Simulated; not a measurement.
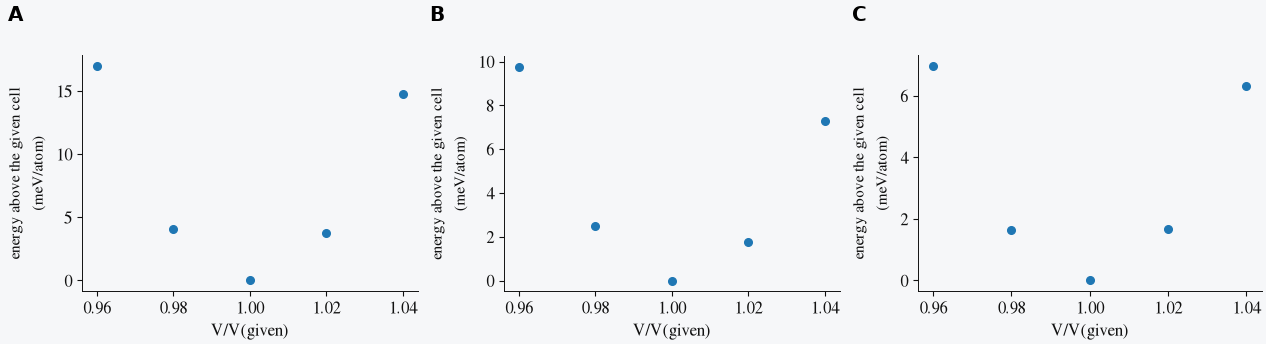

Each panel shows the energy above the given cell against V/V(given) for one of these solids: BaTe, Fm-3m (No. 225), 42.3 Å³/atom; GaP, F-43m (No. 216), 20.2 Å³/atom; HfN, Fm-3m (No. 225), 11.5 Å³/atom.

Method: plane-wave density functional theory, PAW datasets, Gaussian smearing 0.05 eV: equation of state, the given zero-pressure cell scaled in volume with shape and atoms relaxed (as far as symmetry leaves them free). Level: PBE with D3(BJ), no spin polarisation. The state reached is without moments.

Which panel belongs to which solid?

Answer. A is HfN (energy above the given cell from 0.00 meV/atom to 16.98 meV/atom); B is GaP (energy above the given cell from 0.00 meV/atom to 9.76 meV/atom); C is BaTe (energy above the given cell from 0.00 meV/atom to 6.97 meV/atom).

For BaTe, limits of the calculation: no spin-orbit coupling, which matters for these elements.

For HfN, limits of the calculation: no spin-orbit coupling, which matters for these elements.

Cost: 15 of the runs behind this (inputs of 2 atoms) needed 0.58 to 1.8 s of wall time each (median 0.64 s), on 4 threads of Arm Neoverse V1. The hosts were shared with other jobs. The program was a development build.
